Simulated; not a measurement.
Geometry relaxation, with input and output: Rb₃HCl₃ (part 3 of 3)

Continued. System: Rb₃HCl₃ (slab, 7 atoms in the cell). Method: DFT PBEsol, scalar-relativistic, plane waves, PAW, spin-polarised; cutoff 420 eV, 6×6×1 k-mesh, Gaussian smearing of 0.05 eV, collinear spins. The structure derives from an entry of the Crystallography Open Database. The input holds or restrains some coordinates. It belongs to a series of runs on one base structure; here: H put at a bridge Rb-Cl site.

Geometry of the input (Å; fractional positions):
```
4.6301  0.0000  0.0000
0.0000  4.6301  0.0000
0.0000  0.0000  25.5480
Rb 0.5000  0.5000  0.3327
Cl 0.0000  0.0000  0.3327
Rb 0.0000  0.0000  0.4598
Cl 0.5000  0.5000  0.4595
Rb 0.5000  0.5000  0.5862
Cl 0.0000  0.0000  0.5871
H  0.7500  0.2500  0.6615
```

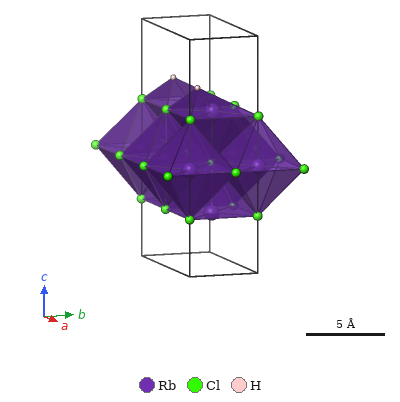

*The geometry at step 4 of the log (polyhedral view of the 2 × 1 repeat of the cell, with the vacuum cut short, seen slightly off an axis; polyhedra are completed across the faces of the cell).*

```
WARN: The output density's exchange-correlation potential varies sharply where the density is thin. Do not read a vacuum level from v_tot or v_xc, or from such a field of the output density. On a cell that repeats whose density bears no net charge and no dipole along the vacuum's axis use v_es (v_loc + v_h of the components); under efield.dipole_correction with no amplitude use v_es + v_field, which holds any external_charges[].barrier, or the levels of the report's work_function block, which leave it out; under a non-zero efield.amplitude the vacuum is tilted and has no level; on a cell that repeats and bears such a dipole with no correction it is tilted too, and efield.dipole_correction with no amplitude gives each side of its ramp a level where efield: is served; in a cell that repeats whose density bears a net charge (total_charge, or a fill off its count) it is curved and has none; of a slab under crystal.periodic whose density bears no net charge use v_es, which has a level on each side, short of where the two are joined; of another it falls or rises all the way out and has none; of a slab beside external_charges read slab_vacuum_level instead, which it has where they leave it neutral. The grid or the basis barely resolves most such structure, and the values can differ between equally converged runs; as a rule a tighter scf.convergence.dr2_threshold does not remove it. Where the density itself ripples (under the LDA too) a higher basis.ecutwfc lessens it. The files hold the spikes' plane waves up to the density's cutoff. Files: v_tot_of_output_density and the like, and their columns of v_z.tsv (output.write_potential); v_xc_of_output_density and the like, and their columns of v_comp_z.tsv (output.write_potential_components). Measured: with its Gaussian average of σ = 0.25 Å subtracted twice, the exchange-correlation potential is over 0.1 eV at 1613 of the grid points where the equally averaged density (valence and model cores) is under 1e-3 e/Å³, and 0.557 eV at the most among them, at an averaged density of 9.9e-4 e/Å³. The input density's (outcome.potential() and, of a run that writes arrays, v_tot and v_xc) is over 0.1 eV, so measured, at 1614 points of its own thin density, 0.560 eV at the most. See output.write_potential in the manual, Limitations
SCF converged after 9 iterations
Stability not checked: this state was not tested for a lower state beside it, because the mixer in use, unlike msr1, does not test its closes by its own steps (another_mixer; see scf.mixing.algorithm and scf.lower_state_search)
Magnetization: 1.0000 μB (25.0000 up, 24.0000 down)
Absolute magnetization: 1.0253 μB (∫|ρ↑−ρ↓|, with the PAW one-centre terms)
Spin contamination: 0.0023 ħ² per cell (⟨S²⟩ above its minimum at these occupations)
Per-site moments (μB) at R_I (Å): [(2.6356621318097543e-5, 1.3471269369843228), (0.00035610318654996084, 1.330592663048348), (0.003640912285394003, 1.327167525781736), (0.0011348585902830534, 1.3471269369843228), (0.005629915404307355, 1.1983603816253465), (0.11340478734103046, 0.9064342971278618), (0.5832949395372617, 0.9064342971278618)]
Free energy (F): -12858.118498 eV
Harris-Foulkes:  -12858.118498 eV  (|F-HF|=2.22e-9)
Internal energy: -12858.118498 eV  (E = F + TS)
E sigma→0 (E₀):  -12858.118498 eV
Fermi energy:    -1.011999 eV
Dipole field:    D = -0.035814 V/Å  (p = -0.108402 e·Å, saw-weighted, corrected)
Work function:   Φ+ = 4.4055 eV   Φ− = 3.4905 eV
Levels:          The Fermi level and band energies are counted from a zero that moves with the ramp; work functions are not
--- Per-component energies (eV) ---
  E_band       = -543.047111
  E_kinetic    = 1074.152531
  E_local      = -19225.733045  (includes V_loc(G=0)·N_el)
  E_nonlocal   = 611.815680
  E_hartree    = 8944.906380
  E_xc         = -714.980054
  E_vxc        = -784.913243  (∫ρ·V_xc dr)
  E_paw        = -9633.506645  (= ΣΔE_a)
  E_vpaw       = -106.713767  (= ΣTr[D̂ρ^β])
  E_aug_tail   = -0.000631  (compensation charges beyond the density's cutoff)
  E_efield     = 0.001941  (sawtooth field / dipole correction)
  E_vefield    = -1.467730  (∫n·V_field dr)
  E_ewald      = 6084.619037
  E_core_change = 0.606309  (= ΣΔE_core)
  E_smearing   = -0.000000  (= −TS)
  E_closure    = -0.000000  (closes the sum)
  Σ components = -12858.118498   (vs F -12858.118498, Δ=0.00e0)
--- Forces (eV/Å), atoms counted from 1 ---
  atom   1  Rb    -0.00087788     0.00087788     0.04521256
  atom   2  Cl    -0.00041324     0.00041324    -0.04415077
  atom   3  Rb    -0.00030238     0.00030238    -0.00164718
  atom   4  Cl     0.00152188    -0.00152188     0.00056890
  atom   5  Rb    -0.00259489     0.00259489    -0.00268710
  atom   6  Cl     0.00239778    -0.00239778     0.00198155
  atom   7  H      0.00025801    -0.00025801     0.00072554
  max |Σ_I F_I| component: 1.07e-5 eV/Å
--- Band table (eV; the first three rows and the last of 26) ---
  k-point 0 ↑: bands = ["-27.7096", "-27.6393", "-27.3260", "-15.7989", "-15.5337", "-15.4178", "-11.9133", "-11.7976", "-11.7886", "-11.7886", "-11.7421", "-11.7306", "-11.4550", "-11.4478", "-11.4478", "-5.2359", "-3.9796", "-3.8566", "-3.8097", "-3.7124", "-3.6165", "-3.6153", "-3.5406", "-3.5402", "-2.1690", "1.4245", "2.2186", "2.6444", "2.7897", "3.0058", "3.0973", "3.3202"]
  k-point 1 ↑: bands = ["-27.7081", "-27.6378", "-27.3245", "-15.8126", "-15.5480", "-15.4350", "-11.9051", "-11.7926", "-11.7784", "-11.7686", "-11.7287", "-11.7167", "-11.4557", "-11.4385", "-11.4319", "-5.2549", "-4.0664", "-3.9341", "-3.8956", "-3.8196", "-3.7136", "-3.6905", "-3.6763", "-3.6191", "-2.1296", "1.7415", "2.5106", "2.9377", "3.0070", "3.2365", "3.4150", "3.5468"]
  k-point 2 ↑: bands = ["-27.7051", "-27.6347", "-27.3215", "-15.8399", "-15.5764", "-15.4692", "-11.8882", "-11.7813", "-11.7578", "-11.7281", "-11.7048", "-11.6859", "-11.4570", "-11.4198", "-11.3996", "-5.3045", "-4.3226", "-4.1612", "-4.1193", "-3.9974", "-3.8520", "-3.8320", "-3.7697", "-3.7046", "-2.0634", "2.4549", "3.0323", "3.3851", "3.7914", "3.8347", "3.9462", "4.1062"]
  k-point 12 ↓: bands = ["-27.6986", "-27.6228", "-27.3122", "-15.6092", "-15.5064", "-15.3916", "-11.9271", "-11.9271", "-11.8729", "-11.8678", "-11.8652", "-11.7490", "-11.5817", "-11.5816", "-11.4385", "-4.3166", "-3.9347", "-3.9189", "-3.8679", "-3.7939", "-3.7903", "-3.6853", "-3.6810", "-3.6379", "0.5549", "2.8577", "2.9731", "3.7381", "4.0112", "4.1850", "4.6301", "4.8562"]
--- Relaxed structure (7 steps of the walk, 7 accepted, 0 SCFs on fresh bases) ---
  F+E_penalty+E_count = -12858.11849832 eV   max|allowed force component| = 2.687e-3 eV/Å
  atoms:
    - { symbol: Rb, position: [0.5000000000000001, 0.5000000000000001, 0.3327070612] }
    - { symbol: Cl, position: [0.0, 0.0, 0.3327070612] }
    - { symbol: Rb, position: [-0.0014449475546980221, 0.0014449475546980221, 0.45896607587528965] }
    - { symbol: Cl, position: [0.4986240860239647, 0.5013759139760354, 0.46053506511062126] }
    - { symbol: Rb, position: [0.49974812206388736, 0.5002518779361127, 0.5906310356138723] }
    - { symbol: Cl, position: [0.00298439512726356, -0.00298439512726356, 0.5848955063894664] }
    - { symbol: H, position: [0.8477785053739685, 0.15222149462603157, 0.6611551221213724] }
--- Löwdin populations: 7 sites ---
  site symbol       q [e]    m [muB]
     0     Rb      8.1872     0.0001
     1     Cl      7.7408     0.0003
     2     Rb      8.2309     0.0036
     3     Cl      7.7158     0.0014
     4     Rb      8.2065     0.0274
     5     Cl      7.6290     0.1403
     6      H      1.0930     0.8133
  spilling = 0.004016 (of n_electrons = 49.000000)
```

File populations.tsv:
```
# site	symbol	l	j	q_up	q_dn
# orbitals = lowdin
# n_electrons = 49.000000
# spilling = 0.004016
0	Rb	0_4S	-	0.992691	0.992687
0	Rb	0_5S	-	0.108148	0.108065
0	Rb	1_4P	-	2.992809	2.992802
1	Cl	0_3S	-	0.961896	0.961866
1	Cl	1_3P	-	2.908633	2.908360
2	Rb	0_4S	-	0.990264	0.990051
2	Rb	0_5S	-	0.136314	0.133788
2	Rb	1_4P	-	2.990683	2.989847
3	Cl	0_3S	-	0.957602	0.957322
3	Cl	1_3P	-	2.901030	2.899882
4	Rb	0_4S	-	0.993174	0.992665
4	Rb	0_5S	-	0.130203	0.105440
4	Rb	1_4P	-	2.993585	2.991431
5	Cl	0_3S	-	0.969917	0.956465
5	Cl	1_3P	-	2.914751	2.787890
6	H	0_1S	-	0.953140	0.139816
```

Trajectory as extended XYZ (Å, eV, eV/Å), 7 frames, from step=1 to step=7:
```
7
Lattice="4.6301 0.0000 0.0000 0.0000 4.6301 0.0000 0.0000 0.0000 25.5480" Properties=species:S:1:pos:R:3:forces:R:3 step=1 energy=-12858.03536
Rb    2.3151    2.3151    8.5000    0.0000   0.0000   0.0191
Cl    0.0000    0.0000    8.5000    0.0000   0.0000  -0.0183
Rb    0.0000    0.0000   11.7468   -0.0012   0.0012  -0.0096
Cl    2.3151    2.3151   11.7400    0.0004  -0.0004  -0.0155
Rb    2.3151    2.3151   14.9771   -0.1505   0.1505  -0.1400
Cl    0.0000    0.0000   14.9991   -0.0513   0.0513   0.0196
H     3.4726    1.1575   16.8991    0.2026  -0.2026   0.1449
7
Lattice="4.6301 0.0000 0.0000 0.0000 4.6301 0.0000 0.0000 0.0000 25.5480" Properties=species:S:1:pos:R:3:forces:R:3 step=2 energy=-12858.07295
Rb    2.3151    2.3151    8.5000   -0.0012   0.0012   0.0277
Cl    0.0000    0.0000    8.5000   -0.0008   0.0008  -0.0312
Rb   -0.0085    0.0085   11.7353   -0.0031   0.0031  -0.0003
Cl    2.3062    2.3239   11.7476    0.0001  -0.0001  -0.0072
Rb    2.2780    2.3522   15.0140   -0.0608   0.0608  -0.0918
Cl   -0.0082    0.0082   14.9731   -0.0762   0.0762   0.0673
H     3.5609    1.0692   16.9431    0.1420  -0.1420   0.0355
7
Lattice="4.6301 0.0000 0.0000 0.0000 4.6301 0.0000 0.0000 0.0000 25.5480" Properties=species:S:1:pos:R:3:forces:R:3 step=3 energy=-12858.10713
Rb    2.3151    2.3151    8.5000   -0.0029   0.0029   0.0249
Cl    0.0000    0.0000    8.5000   -0.0019   0.0019  -0.0273
Rb   -0.0213    0.0213   11.7378   -0.0037   0.0037  -0.0029
Cl    2.2949    2.3352   11.7446   -0.0036   0.0036  -0.0012
Rb    2.2345    2.3956   15.0144   -0.0025   0.0025   0.0444
Cl   -0.0575    0.0575   14.9846   -0.0334   0.0334  -0.0132
H     3.6970    0.9331   16.9566    0.0480  -0.0480  -0.0247
7
Lattice="4.6301 0.0000 0.0000 0.0000 4.6301 0.0000 0.0000 0.0000 25.5480" Properties=species:S:1:pos:R:3:forces:R:3 step=4 energy=-12858.11686
Rb    2.3151    2.3151    8.5000   -0.0051   0.0051   0.0406
Cl    0.0000    0.0000    8.5000   -0.0031   0.0031  -0.0400
Rb   -0.0369    0.0369   11.7283   -0.0014   0.0014   0.0015
Cl    2.2798    2.3503   11.7606   -0.0038   0.0038  -0.0002
Rb    2.2142    2.4160   15.0716    0.0159  -0.0159   0.0280
Cl   -0.0797    0.0797   14.9573    0.0043  -0.0043  -0.0367
H     3.8268    0.8033   16.8974   -0.0068   0.0068   0.0066
7
Lattice="4.6301 0.0000 0.0000 0.0000 4.6301 0.0000 0.0000 0.0000 25.5480" Properties=species:S:1:pos:R:3:forces:R:3 step=5 energy=-12858.11783
Rb    2.3151    2.3151    8.5000   -0.0052   0.0052   0.0446
Cl    0.0000    0.0000    8.5000   -0.0030   0.0030  -0.0457
Rb   -0.0373    0.0373   11.7237    0.0008  -0.0008   0.0021
Cl    2.2790    2.3512   11.7647   -0.0006   0.0006  -0.0003
Rb    2.2430    2.3872   15.0867    0.0066  -0.0066  -0.0033
Cl   -0.0544    0.0544   14.9418   -0.0015   0.0015   0.0113
H     3.8546    0.7756   16.9049    0.0029  -0.0029  -0.0086
7
Lattice="4.6301 0.0000 0.0000 0.0000 4.6301 0.0000 0.0000 0.0000 25.5480" Properties=species:S:1:pos:R:3:forces:R:3 step=6 energy=-12858.11821
Rb    2.3151    2.3151    8.5000   -0.0043   0.0043   0.0449
Cl    0.0000    0.0000    8.5000   -0.0024   0.0024  -0.0451
Rb   -0.0310    0.0310   11.7245    0.0013  -0.0013  -0.0007
Cl    2.2848    2.3453   11.7652    0.0013  -0.0013   0.0010
Rb    2.2693    2.3608   15.0893    0.0025  -0.0025  -0.0044
Cl   -0.0294    0.0294   14.9413    0.0007  -0.0007   0.0086
H     3.8838    0.7463   16.8987    0.0009  -0.0009  -0.0043
7
Lattice="4.6301 0.0000 0.0000 0.0000 4.6301 0.0000 0.0000 0.0000 25.5480" Properties=species:S:1:pos:R:3:forces:R:3 step=7 energy=-12858.11850
Rb    2.3151    2.3151    8.5000   -0.0009   0.0009   0.0452
Cl    0.0000    0.0000    8.5000   -0.0004   0.0004  -0.0442
Rb   -0.0067    0.0067   11.7257   -0.0003   0.0003  -0.0016
Cl    2.3087    2.3214   11.7658    0.0015  -0.0015   0.0006
Rb    2.3139    2.3162   15.0894   -0.0026   0.0026  -0.0027
Cl    0.0138   -0.0138   14.9429    0.0024  -0.0024   0.0020
H     3.9253    0.7048   16.8912    0.0003  -0.0003   0.0007
```

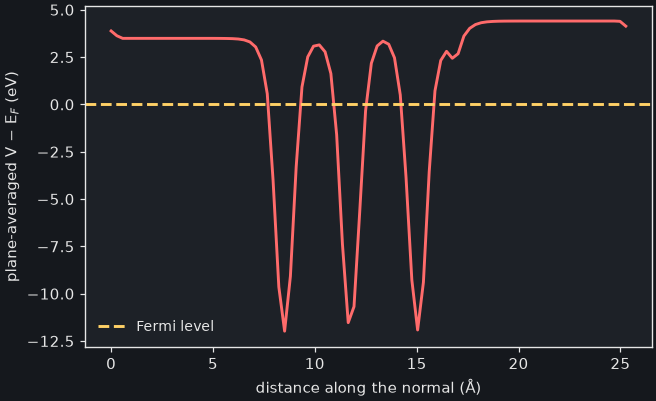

*Plane average of the electrostatic potential energy of an electron across the cell, from the Fermi level.*

The vacuum level lies 4.41 eV above the Fermi level on the upper side and 3.49 eV on the lower.

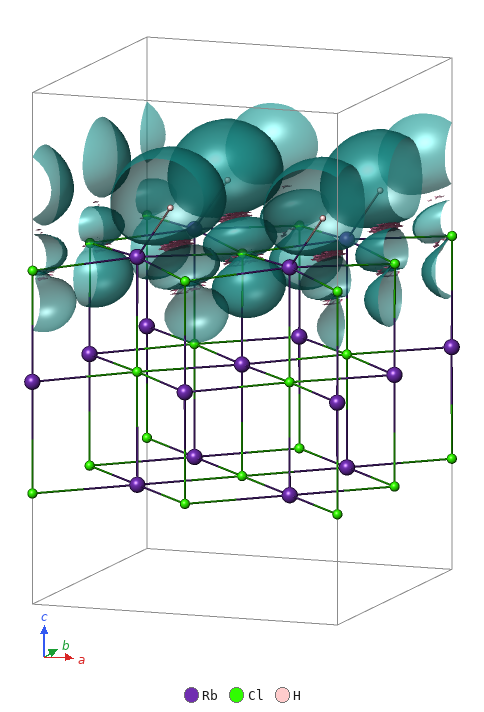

*Isosurfaces of the magnetisation density (up minus down) at +0.005 (teal) and −0.005 e/Å³ (pink), seen slightly off an axis. Sticks mark near contacts.*

The largest spin moments sit on H: +0.6 μB in one cell of 7 atoms: a single local moment. The cell of the calculation (7 atoms) carries 1.0 μB net. In a PAW calculation such maps are meaningful between the atoms, not at the nuclei.

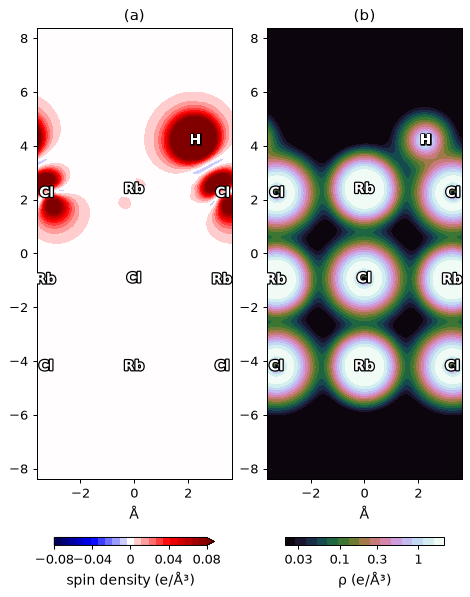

*(a) spin density (up minus down); (b) valence electron density on the (110) plane of the calculation cell, a cut from vacuum to vacuum.*

Rb–H (2.91 Å): ρ at the midpoint is about 0.09 e/Å³, with its minimum of 0.06 e/Å³ about 1.7 Å from Rb. Rb–Cl (3.22 Å): ρ is about 0.1 e/Å³ halfway. Rb–Cl (3.27 Å): ρ is about 0.09 e/Å³ halfway. Rb–Cl (3.32 Å): ρ at the midpoint is about 0.08 e/Å³. The density dies away to nearly zero in the vacuum. The largest spin moments sit on H: +0.6 μB in one cell of 7 atoms: a single local moment. The cell of the calculation (7 atoms) carries 1.0 μB net.

Summary:

| quantity | value |
| --- | --- |
| outcome | converged under the restraints of the input |
| electrons treated | 49 |
| free energy | −12858.1185 eV |
| vacuum level above the Fermi level, top face | 4.41 eV |
| vacuum level above the Fermi level, bottom face | 3.49 eV |
| Fermi energy | −1.012 eV |
| gap on the k-point mesh | 2.03 eV |
| net moment of the cell | 1.00 μB |
| integrated absolute moment | 1.03 μB |
| final volume | 547.70 Å³ |
| vacuum level above the Fermi level (upper face) | 4.41 eV |
| largest force (length of the vector) at the end, held atoms and coordinates included | 0.045 eV/Å |
| wall time | 7.8 min |
| peak memory | 0.84 GiB |

Remarks:

Warnings of the run: the exchange-correlation potential is rough where the density is thin.
